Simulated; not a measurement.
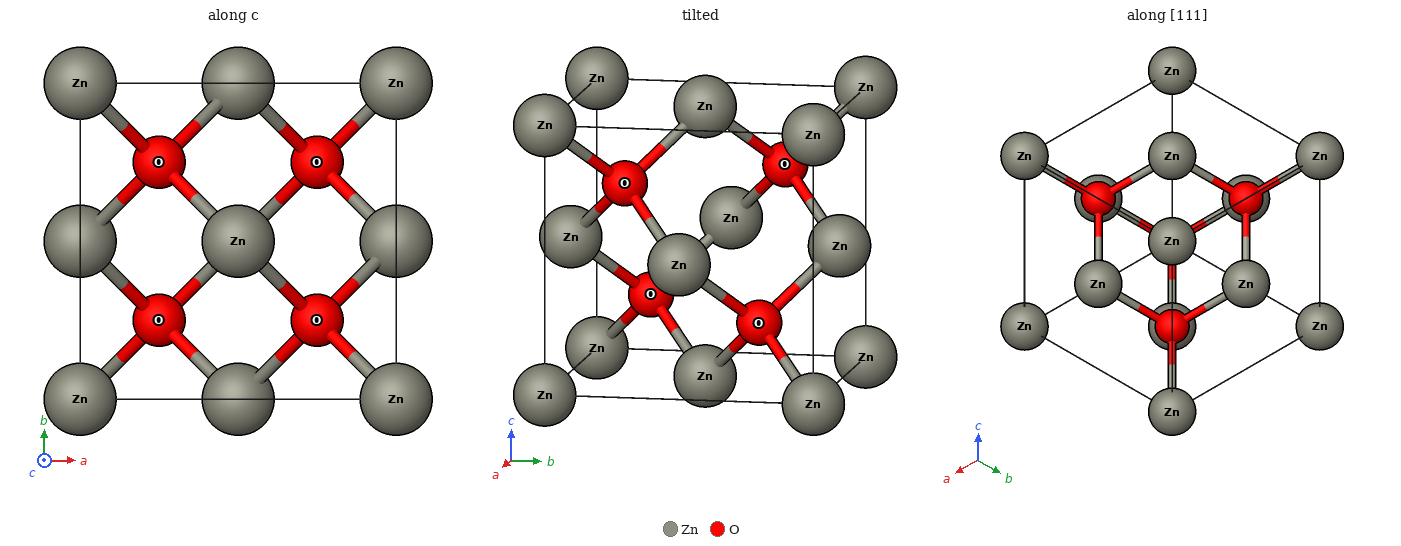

The figure gives a ball-and-stick picture of the atoms, viewed along the c axis, slightly off an axis and along [111]. The conventional unit cell is outlined; an atom on or near a face, edge or corner is repeated at each equivalent position.

Cell parameters: a = 4.619 Å, b = 4.619 Å, c = 4.619 Å, α = 90.00°, β = 90.00°, γ = 90.00°.

Counted as bonded: O–Zn up to 2.44 Å (cut-off distances).

Work out the formula from the picture.

Answer. ZnO. The cell holds 4 Zn, 4 O, counting shared atoms by their share.

Which known structure type is this?

Answer. Zinc blende (sphalerite type).

Does the bonding give isolated units, chains, sheets or a framework?

Answer. The bonds build a three-dimensional framework.

Provenance: a structure listed in the Materials Project, with elements exchanged, so it need not be a known form of the compound. The picture shows the end point of a geometry optimisation with the program, DFT PBE, scalar-relativistic, plane waves, PAW.

Cost: the PBE cell relaxation behind this (2 atoms in its input) took 2 s on one thread (processor not recorded). The program was a development build.
